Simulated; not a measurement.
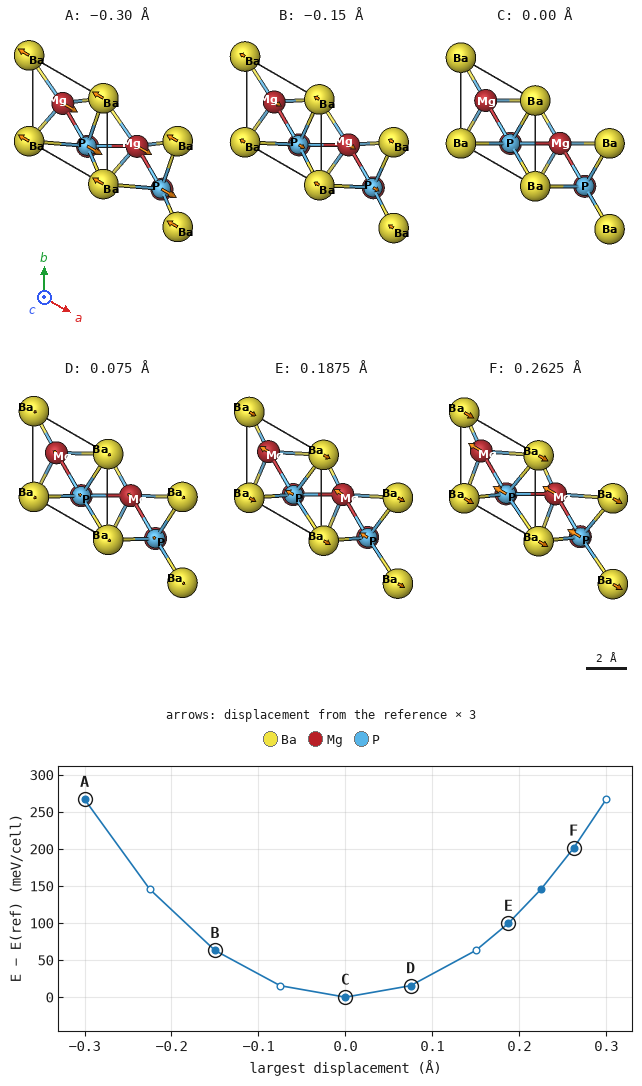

Energy scan for a crystal of BaMg2P2 (P-3m1), in which a normal mode at the zone centre (one arbitrary combination within a set of 2 degenerate modes) is frozen in with the cell fixed, the amplitude being the largest displacement of an atom. The lettered frames are marked on the plot. Hollow markers are points alike by symmetry, not computed again. A ball-and-stick model of the cell of the calculation, repeated 2 × 1 × 1 with one cell outlined, seen along the c axis. Orange arrows: displacements from the reference.

All numbers below come from DFT LDA, scalar-relativistic, plane waves, PAW. Settings: plane-wave cutoff 420 eV; k-point mesh 9 × 9 × 4; occupations gaussian; smearing width 0.05 eV; no spin polarisation. Energies (free energies at the smearing named) are counted from the cell as listed in its source, which wasn't relaxed.

What does the scan show?

Answer. The harmonic wavenumber of the mode is 92 cm⁻¹, a stable vibration. The lowest computed point lies at the amplitude 0.00 Å (0.0 meV/cell). The well is symmetric.

Wall time of the runs, where recorded: LDA single point (7 runs, 5 atoms), 6.9 to 19 s each on 1 to 2 threads; LDA phonon run, 49 s on 2 threads. The processor wasn't recorded. This isn't a like-for-like benchmark. The program was a development build.
